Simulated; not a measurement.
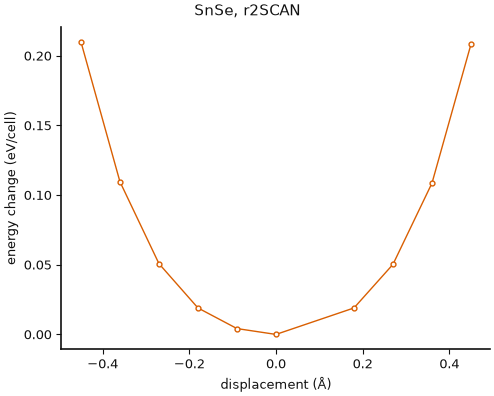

Plotted: energy change against displacement for SnSe, space group P4/nmm (No. 129).

The given structure:
```
CELL_PARAMETERS angstrom
4.28533 0.00000 0.00000
0.00000 4.28533 0.00000
0.00000 0.00000 10.99069
ATOMIC_POSITIONS crystal
Sn 0.50000 0.00000 0.37223
Sn 0.00000 0.50000 0.62777
Se 0.50000 0.00000 0.61604
Se 0.00000 0.50000 0.38396
```

Calculation: one atom of a crystal moved along a line, all else fixed, by plane-wave density functional theory with PAW datasets, free energies less that of the undisturbed cell, pressure positive in compression; scalar-relativistic. Level: r2SCAN, no spin polarisation.

- wave cutoff: 500 eV
- k mesh: 6×6×4
- occupations: Gaussian
- smearing width: 0.05 eV
- k shift: (0, 0, 0) (mesh steps)
- start: as given
- moved atom: 3
- direction: (−0.7065, −0.7065, 0.04251) (Cartesian unit vector)

From this curve and the settings, what does the calculation give for the force along the direction (sum over moved atoms), pressure and gap on the k mesh at the same points?

The force along the direction (sum over moved atoms) falls from 1.41 eV/Å at displacement −0.45 Å to −1.40 eV/Å at 0.45 Å, and changes sign near 0.00 Å. The pressure goes from 1.036 GPa at displacement −0.45 Å to 0.889 GPa at 0.45 Å, not monotonically, with a low of 0.004 GPa at 0.00 Å. The gap on the k mesh stays open and runs from 1.559 eV at displacement −0.45 Å to 1.538 eV at 0.45 Å, with its largest value, 1.780 eV, at −0.09 Å.

```tsv
displacement (Å)	force along the direction (sum over moved atoms) (eV/Å)	pressure (GPa)	gap on the k mesh (eV)
-0.45	1.41	1.036	1.559
-0.36	0.85	0.651	1.660
-0.27	0.48	0.370	1.729
-0.18	0.24	0.174	1.777
-0.09	0.10	0.054	1.780
0.00	0.00	0.004	1.777
0.18	-0.24	0.109	1.761
0.27	-0.47	0.274	1.706
0.36	-0.85	0.528	1.642
0.45	-1.40	0.889	1.538
```

Limits of the calculation: reference crystal is not relaxed.

Timing: 10 of the runs behind this (r2SCAN single point; inputs of 4 atoms) took 16 to 44 s of wall time each (median 33 s), on 1 to 2 threads of Arm Neoverse V1 or Intel Xeon 6975P-C (Granite Rapids). Launch command of the longest: `dft run input.yaml --threads 2 --pin off --max-ram 5120MiB --backend cpu --events-out ev --progress --plain --runs-dir out`. The hosts were shared with other jobs. The program was a development build.
